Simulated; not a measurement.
**Geometry relaxation of TiS₂ (part 1 of 3)**

System: TiS₂ (3 atoms in the cell).
Method: DFT, PBE, dispersion d3bj, plane waves, PAW, no spin polarisation.

The structure was made by swapping elements on the sites of another compound; it need not be a known phase. Some settings of this run were made unusual or wrong on purpose. Figures and captions count atoms from 1; the log counts them from 0 in places.

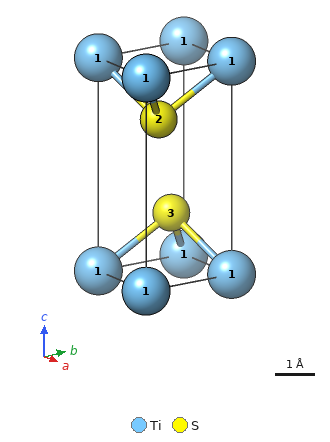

Figure 1. The input geometry (ball-and-stick view of the cell of the calculation, seen slightly off an axis; atoms are numbered from 1 in the order of the input). Near neighbours in the crystal (not all of them lie inside the picture): Ti has 6 S at 2.47 Å; S has 3 Ti at 2.47 Å.

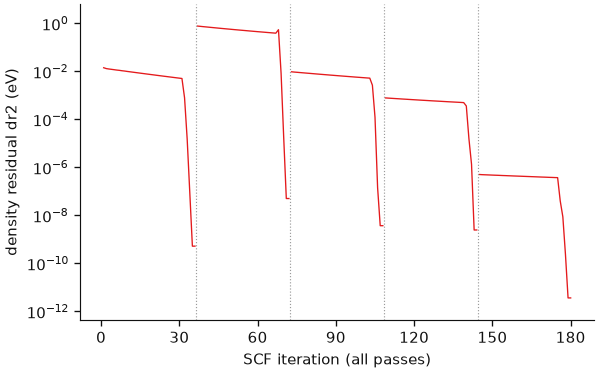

Figure 2. Convergence of the self-consistent field: density residual dr2 against the SCF iteration. The dotted lines part the SCF passes of the relaxation: geometry steps, rejected trials and re-solves on a re-selected basis. The 5 passes take 36 iterations each, 180 in all.

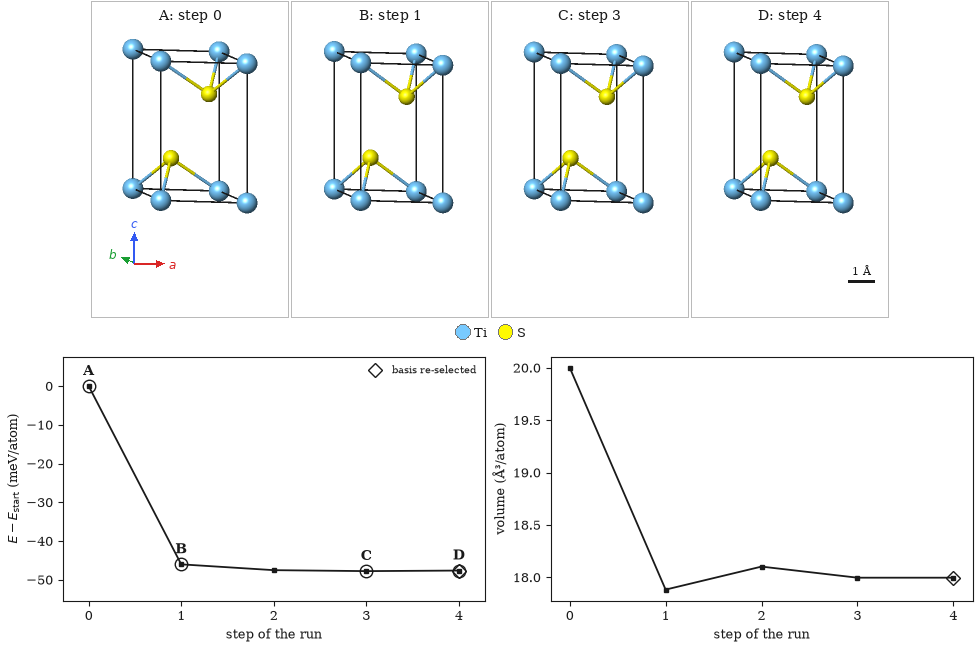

Figure 3. Frames of the relaxation (ball-and-stick view of the cell of the calculation, seen slightly off an axis) above the curves, on which the letters mark them (the first geometry is step 0 here and step 1 in the log).

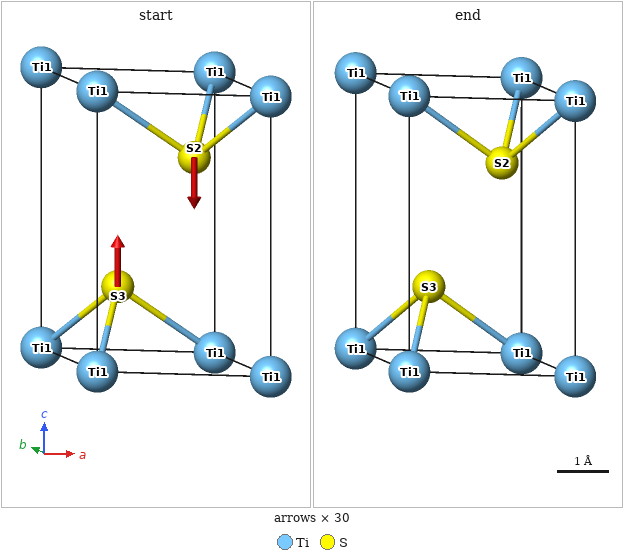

Figure 4. Before (left) and after (right) the relaxation, at one scale (ball-and-stick view of the cell of the calculation, seen slightly off an axis). The red arrows give the displacements (without the part carried along by the change of the cell), magnified 30 times. The energy falls by 47.8 meV per atom in 3 geometry steps. The largest force component goes from 0.53 to 0.0019 eV/Å. Pressure: −7.37 GPa at the start and −0.02 GPa at the end. The largest moves relative to the cell, 0.035 Å, are those of S2 and S3. Ti stays in place. The volume changes by −10.0 %, with a = b 3.511 → 3.359 Å (−4.3 %), c 5.619 → 5.524 Å (−1.7 %). Distances before and after: Ti1–S2 2.474 → 2.409 Å. The space group stays P-3m1 (No. 164). A last SCF at the same geometry on a re-selected plane-wave basis shifts the energy by +0.1 meV per atom. (Atoms are counted from 1 in the order of the input.)

The input that produced these results follows, with the program's output.

Input
```yaml
crystal:
  lattice:
    - [3.5114860458, 0.0, 0.0]
    - [-1.7557430229, 3.0410361207, 0.0]
    - [0.0, 0.0, 5.6193585097]
  atoms:
    - { symbol: Ti, position: [0.0, 0.0, 0.0] }
    - { symbol: S, position: [0.6666666667, 0.3333333333, 0.7476059866] }
    - { symbol: S, position: [0.3333333333, 0.6666666667, 0.2523940134] }
basis:
  ecutwfc: 420
kpoints:
  mp_grid: { grid: [12, 12, 8] }
hamiltonian:
  xc: pbe
  dispersion: d3bj
scf:
  occupations: { method: gaussian, width: 0.1 }
  mixing: { algorithm: anderson, beta: 0.005, ndim: 1 }
  max_iter: 80
output:
  forces: true
  eigenvalues: true
  stress: true
relax:
  adjacent_minimum: "off"
  f_tol: 0.01
  max_steps: 60
  cell: { stress_tol: 0.1 }
```

Launched with:
```bash
dft run input.yaml --threads 1 --pin off --max-ram 2560MiB --backend cpu --events-out ev --progress --plain --runs-dir out
```

What the program printed
```
The last accepted step is kept in [file] (removed where the run ends without a failure and the disk answers)
Engine: dft, x86_64-unknown-linux-gnu
Pseudopotentials: kind: paw
Pseudopotential: Ti, paw, valence charge 12, recommended cutoff 420 eV (normal), Ti.paw
Pseudopotential: S, paw, valence charge 6, recommended cutoff 420 eV (normal), S.paw
Functional definition: PBE
  parameter kappa = 0.804
  parameter beta = 0.06672455060314922
  exchange = pbe_x(kappa = kappa, mu = beta*pi^2/3)
  correlation = pbe_c(beta = beta)
Crystal: 3 atoms, lattice volume = 60.007 Å³
Basis set: ecut = 420 eV, 1165 PW (Γ), exchange–correlation on 48×48×80 points (8 copies of the dense FFT grid, shifted against one another)
Bands: 16, of which v1, the nominal top of the filled ones, is band 12 counted from 1 (11 counted from 0)
Symmetry: 12 space group operations
Space group: P-3m1 (ITA 164), of the structure as read, at distance tolerance 3.9e-5 Å
k-points: 131 of 1152
Non-local potential: Ti, projectors of the file, l = 0: 3, l = 1: 2, l = 2: 3, l = 3: 1
Non-local potential: S, projectors of the file, l = 0: 2, l = 1: 2, l = 2: 2
PAW form: soft (Blöchl's): semilocal exchange-correlation on the pseudo side does not see the compensation charge
PAW one-centre angular grid: Ti, 590 points (default); XC on 64 Gauss nodes
PAW one-centre angular grid: S, 110 points (default); XC on 64 Gauss nodes
Initial density: superposition of atomic densities (neutral atoms: chi_scale 0, normalization atom), corrected by the library's trained network
Initial wavefunctions: pseudopotential atomic-orbital guess
Functional: x = pbe(κ = 0.804, μ = 0.2195149727645171), c = pbe(β = 0.06672455060314922)
SCF iter   1: F=—  HF=-4308.702508 eV  |F-HF|=—  |Δ(HF+E_count)|=         —  Δρ=3.80e-3  dr2=1.40e-2  ethr=1.77e-3  ⟨swp⟩=5.0  Hψ=11042  notcnv=0
preconditioner: auto → Resta (q_TF=auto, 2.342 Å⁻¹)  ε∞=9.2  [insulator: Δε(μ)=0.151 eV  Ē_g=6.715 eV  σ=0.100 eV  W_gap=0.55  n_scr=10 (ndim 1)  ℏωp=19.2 eV  f_vac=0.009  D(μ)=0.24/eV (n_scr^D=0)  ε∞_Penn≈9.2]
SCF iter   2: F=—  HF=-4308.702423 eV  |F-HF|=—  |Δ(HF+E_count)|=   8.54e-5  Δρ=3.68e-3  dr2=1.29e-2  ethr=5.82e-5  ⟨swp⟩=1.0  Hψ=3144  notcnv=0
SCF iter   3: F=—  HF=-4308.702369 eV  |F-HF|=—  |Δ(HF+E_count)|=   5.39e-5  Δρ=3.63e-3  dr2=1.24e-2  ethr=5.37e-5  ⟨swp⟩=1.0  Hψ=2096  notcnv=0
SCF iter   4: F=—  HF=-4308.702315 eV  |F-HF|=—  |Δ(HF+E_count)|=   5.43e-5  Δρ=3.57e-3  dr2=1.20e-2  ethr=5.18e-5  ⟨swp⟩=1.0  Hψ=2096  notcnv=0
SCF iter   5: F=—  HF=-4308.702263 eV  |F-HF|=—  |Δ(HF+E_count)|=   5.20e-5  Δρ=3.52e-3  dr2=1.16e-2  ethr=5.01e-5  ⟨swp⟩=1.0  Hψ=2096  notcnv=0
SCF iter   6: F=—  HF=-4308.702212 eV  |F-HF|=—  |Δ(HF+E_count)|=   5.03e-5  Δρ=3.47e-3  dr2=1.12e-2  ethr=4.84e-5  ⟨swp⟩=1.0  Hψ=2096  notcnv=0
SCF iter   7: F=—  HF=-4308.702164 eV  |F-HF|=—  |Δ(HF+E_count)|=   4.86e-5  Δρ=3.41e-3  dr2=1.09e-2  ethr=4.68e-5  ⟨swp⟩=1.0  Hψ=2096  notcnv=0
SCF iter   8: F=—  HF=-4308.702117 eV  |F-HF|=—  |Δ(HF+E_count)|=   4.70e-5  Δρ=3.36e-3  dr2=1.05e-2  ethr=4.53e-5  ⟨swp⟩=1.0  Hψ=2096  notcnv=0
SCF iter   9: F=—  HF=-4308.702071 eV  |F-HF|=—  |Δ(HF+E_count)|=   4.54e-5  Δρ=3.31e-3  dr2=1.02e-2  ethr=4.38e-5  ⟨swp⟩=1.0  Hψ=2096  notcnv=0
SCF iter  10: F=—  HF=-4308.702027 eV  |F-HF|=—  |Δ(HF+E_count)|=   4.40e-5  Δρ=3.27e-3  dr2=9.83e-3  ethr=4.23e-5  ⟨swp⟩=1.0  Hψ=2096  notcnv=0
SCF iter  11: F=—  HF=-4308.701985 eV  |F-HF|=—  |Δ(HF+E_count)|=   4.21e-5  Δρ=3.22e-3  dr2=9.51e-3  ethr=4.10e-5  ⟨swp⟩=1.0  Hψ=2096  notcnv=0
SCF iter  12: F=—  HF=-4308.701944 eV  |F-HF|=—  |Δ(HF+E_count)|=   4.09e-5  Δρ=3.17e-3  dr2=9.20e-3  ethr=3.96e-5  ⟨swp⟩=1.0  Hψ=2096  notcnv=0
SCF iter  13: F=—  HF=-4308.701905 eV  |F-HF|=—  |Δ(HF+E_count)|=   3.98e-5  Δρ=3.13e-3  dr2=8.90e-3  ethr=3.83e-5  ⟨swp⟩=1.0  Hψ=2096  notcnv=0
SCF iter  14: F=—  HF=-4308.701866 eV  |F-HF|=—  |Δ(HF+E_count)|=   3.82e-5  Δρ=3.08e-3  dr2=8.61e-3  ethr=3.71e-5  ⟨swp⟩=1.0  Hψ=2096  notcnv=0
SCF iter  15: F=—  HF=-4308.701830 eV  |F-HF|=—  |Δ(HF+E_count)|=   3.67e-5  Δρ=3.04e-3  dr2=8.33e-3  ethr=3.59e-5  ⟨swp⟩=1.0  Hψ=2096  notcnv=0
SCF iter  16: F=—  HF=-4308.701794 eV  |F-HF|=—  |Δ(HF+E_count)|=   3.52e-5  Δρ=3.00e-3  dr2=8.06e-3  ethr=3.47e-5  ⟨swp⟩=1.0  Hψ=2096  notcnv=0
SCF iter  17: F=—  HF=-4308.701760 eV  |F-HF|=—  |Δ(HF+E_count)|=   3.40e-5  Δρ=2.96e-3  dr2=7.80e-3  ethr=3.36e-5  ⟨swp⟩=1.0  Hψ=2096  notcnv=0
SCF iter  18: F=—  HF=-4308.701727 eV  |F-HF|=—  |Δ(HF+E_count)|=   3.33e-5  Δρ=2.92e-3  dr2=7.55e-3  ethr=3.25e-5  ⟨swp⟩=1.0  Hψ=2096  notcnv=0
SCF iter  19: F=—  HF=-4308.701695 eV  |F-HF|=—  |Δ(HF+E_count)|=   3.24e-5  Δρ=2.88e-3  dr2=7.31e-3  ethr=3.15e-5  ⟨swp⟩=1.0  Hψ=2096  notcnv=0
SCF iter  20: F=—  HF=-4308.701664 eV  |F-HF|=—  |Δ(HF+E_count)|=   3.10e-5  Δρ=2.84e-3  dr2=7.08e-3  ethr=3.05e-5  ⟨swp⟩=1.0  Hψ=2096  notcnv=0
SCF iter  21: F=—  HF=-4308.701634 eV  |F-HF|=—  |Δ(HF+E_count)|=   2.99e-5  Δρ=2.80e-3  dr2=6.85e-3  ethr=2.95e-5  ⟨swp⟩=1.0  Hψ=2096  notcnv=0
SCF iter  22: F=—  HF=-4308.701605 eV  |F-HF|=—  |Δ(HF+E_count)|=   2.86e-5  Δρ=2.76e-3  dr2=6.63e-3  ethr=2.85e-5  ⟨swp⟩=1.0  Hψ=2096  notcnv=0
SCF iter  23: F=—  HF=-4308.701577 eV  |F-HF|=—  |Δ(HF+E_count)|=   2.78e-5  Δρ=2.72e-3  dr2=6.42e-3  ethr=2.76e-5  ⟨swp⟩=1.0  Hψ=2096  notcnv=0
SCF iter  24: F=—  HF=-4308.701550 eV  |F-HF|=—  |Δ(HF+E_count)|=   2.70e-5  Δρ=2.69e-3  dr2=6.22e-3  ethr=2.68e-5  ⟨swp⟩=1.0  Hψ=2096  notcnv=0
SCF iter  25: F=—  HF=-4308.701524 eV  |F-HF|=—  |Δ(HF+E_count)|=   2.60e-5  Δρ=2.65e-3  dr2=6.03e-3  ethr=2.59e-5  ⟨swp⟩=1.0  Hψ=2096  notcnv=0
SCF iter  26: F=—  HF=-4308.701499 eV  |F-HF|=—  |Δ(HF+E_count)|=   2.53e-5  Δρ=2.62e-3  dr2=5.84e-3  ethr=2.51e-5  ⟨swp⟩=1.0  Hψ=2096  notcnv=0
SCF iter  27: F=—  HF=-4308.701475 eV  |F-HF|=—  |Δ(HF+E_count)|=   2.39e-5  Δρ=2.58e-3  dr2=5.66e-3  ethr=2.43e-5  ⟨swp⟩=1.0  Hψ=2096  notcnv=0
SCF iter  28: F=—  HF=-4308.701452 eV  |F-HF|=—  |Δ(HF+E_count)|=   2.31e-5  Δρ=2.55e-3  dr2=5.48e-3  ethr=2.36e-5  ⟨swp⟩=1.0  Hψ=2096  notcnv=0
SCF iter  29: F=—  HF=-4308.701430 eV  |F-HF|=—  |Δ(HF+E_count)|=   2.24e-5  Δρ=2.52e-3  dr2=5.31e-3  ethr=2.28e-5  ⟨swp⟩=1.0  Hψ=2096  notcnv=0
SCF iter  30: F=—  HF=-4308.701408 eV  |F-HF|=—  |Δ(HF+E_count)|=   2.19e-5  Δρ=2.49e-3  dr2=5.15e-3  ethr=2.21e-5  ⟨swp⟩=1.0  Hψ=2096  notcnv=0
SCF iter  31: F=—  HF=-4308.701419 eV  |F-HF|=—  |Δ(HF+E_count)|=   1.15e-5  Δρ=2.46e-3  dr2=4.99e-3  ethr=4.17e-6  ⟨swp⟩=1.0  Hψ=4716  notcnv=0
Mixer restart at iter 31: flushing history
iteration 31: the SCF's residuals had fallen too slowly under its mixing. It goes on by minimising its free energy, and can end on another state than longer mixing would; under `scf.algorithm: density_mixing` no SCF does so, but by `scf.convergence.dm_fallback`
SCF iter  32: F=—  HF=-4308.701415 eV  |F-HF|=—  |Δ(HF+E_count)|=   4.33e-6  Δρ=9.43e-4  dr2=7.80e-4  ethr=4.17e-6  ⟨swp⟩=3.0  Hψ=18511  notcnv=0
SCF iter  33: F=—  HF=-4308.701163 eV  |F-HF|=—  |Δ(HF+E_count)|=   2.52e-4  Δρ=1.51e-4  dr2=1.51e-5  ethr=3.25e-6  ⟨swp⟩=3.0  Hψ=11028  notcnv=0
SCF iter  34: F=—  HF=-4308.701159 eV  |F-HF|=—  |Δ(HF+E_count)|=   3.94e-6  Δρ=1.40e-5  dr2=9.00e-8  ethr=4.17e-10  ⟨swp⟩=4.1  Hψ=9029  notcnv=0
SCF iter  35: F=-4308.701159 eV  HF=-4308.701159 eV  |F-HF|=3.22e-10  |Δ(HF+E_count)|=   3.49e-8  Δρ=7.79e-7  dr2=5.13e-10  ethr=3.75e-10  ⟨swp⟩=2.9  Hψ=6975  notcnv=0
SCF iter  36: F=-4308.701159 eV  HF=-4308.701159 eV  |F-HF|=3.22e-10  |Δ(HF+E_count)|=    0.00e0  Δρ=7.82e-7  dr2=5.16e-10  ethr=2.14e-12  ⟨swp⟩=1.1  Hψ=7319  notcnv=0
SCF 1 converged in 36 iterations: F = -4308.701159 eV  dr2 = 5.16e-10
  greatest PAW one-centre occupation: 0.999 electrons in one spin orbital (limit 2), on the Ti atom at site 0 (counted from 0), in its partial waves of l = 0
relax step   1: F+E_penalty+E_count = -4308.70115930 eV  Δ(F+E_penalty+E_count) = +0.000e0 eV  max|allowed force component| = 5.307e-1 eV/Å  Δτ_max = 0.0000 Å  P = -7.366 GPa  Ω = 60.007 Å³  (36 SCF iters, dr2 threshold 1.00e-7 eV, accepted)
Crystal: 3 atoms, lattice volume = 53.649 Å³
Basis set: ecut = 420 eV, 1075 PW (Γ), exchange–correlation on 48×48×80 points (8 copies of the dense FFT grid, shifted against one another)
Initial density: handed on by an earlier stage of this run
Initial wavefunctions: those handed on with the density
```
